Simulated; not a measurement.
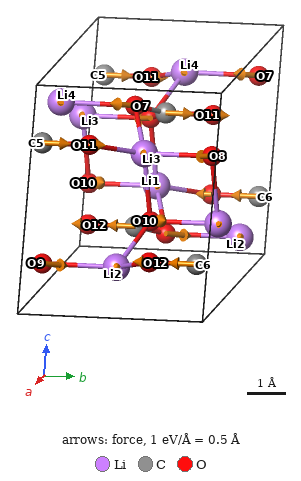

Starting geometry of a crystal of Li₂CO₃ (set up in C2/c) with the computed forces as orange arrows. Style: ball-and-stick. Shown: the conventional cell (2 times the calculation's cell), slightly off an axis. Lengths and directions refer to the drawn axes.

The calculation used DFT, PBE, plane-wave PAW, default files, scalar-relativistic.

The input:
```yaml
crystal:
  lattice:
    - [4.195, -2.5, 0.0]
    - [4.195, 2.5, 0.0]
    - [-2.57525, 0.0, 5.65086]
  atoms:
    - { symbol: Li, position: [0.753, 0.653, 0.34] }
    - { symbol: Li, position: [0.347, 0.247, 0.16] }
    - { symbol: Li, position: [0.247, 0.347, 0.66] }
    - { symbol: Li, position: [0.653, 0.753, 0.84] }
    - { symbol: C, position: [0.943, 0.057, 0.75] }
    - { symbol: C, position: [0.057, 0.943, 0.25] }
    - { symbol: O, position: [0.212, 0.078, 0.82] }
    - { symbol: O, position: [0.922, 0.788, 0.68] }
    - { symbol: O, position: [0.788, 0.922, 0.18] }
    - { symbol: O, position: [0.078, 0.212, 0.32] }
    - { symbol: O, position: [0.687, 0.313, 0.75] }
    - { symbol: O, position: [0.313, 0.687, 0.25] }
kpoints:
  mp_grid: { grid: [5, 5, 4] }
scf:
  occupations: { method: fermi_dirac, width: 0.02 }
hamiltonian:
  xc: pbe
  pseudopotentials: { kind: paw }
output:
  forces: true
  stress: true
  populations: true
  efg:
    quadrupole_moments_barn: { Li: -0.0401, O: -0.02558 }
    contact_densities: true
relax:
  f_tol: 0.02
  max_steps: 60
```

Run as
```bash
dft run input.yaml --threads 1 --pin off --max-ram 2560MiB --backend cpu --events-out ev --progress --plain --runs-dir out
```

**Is this structure relaxed? If not, where do the atoms go?**

It isn't relaxed: the largest force vector, on O atoms, is 1.87 eV/Å. The final displacements follow the starting forces only in part (cosine between the two patterns 0.46). Over 4 geometry steps the energy falls by 0.172 eV per cell of the calculation. Largest force component: 1.6 eV/Å at the start, 0.0053 eV/Å at the end. The largest moves, 0.051 Å, are those of O7, O8, O9 and O10. O10 goes along [1 −1 −3]. Largest moves by element: O 0.051 Å, Li 0.045 Å, C 0.044 Å. The cell stays as it was. Near-neighbour distances that change, for instance: Li1–O8 1.964 → 2.024 Å, Li1–O12 1.956 → 1.900 Å, C5–O7 1.271 → 1.303 Å, Li1–O9 2.002 → 1.979 Å. Bond angles that change, for instance: Li1–O9–C6 113.8° → 115.9°, Li4–O9–C6 116.7° → 114.6°. The space group stays C2/c (No. 15).

Run time: the run behind this (12 atoms in its input) needed 31 s on one thread of Arm Neoverse V2. The host was shared, and the program was a development build.
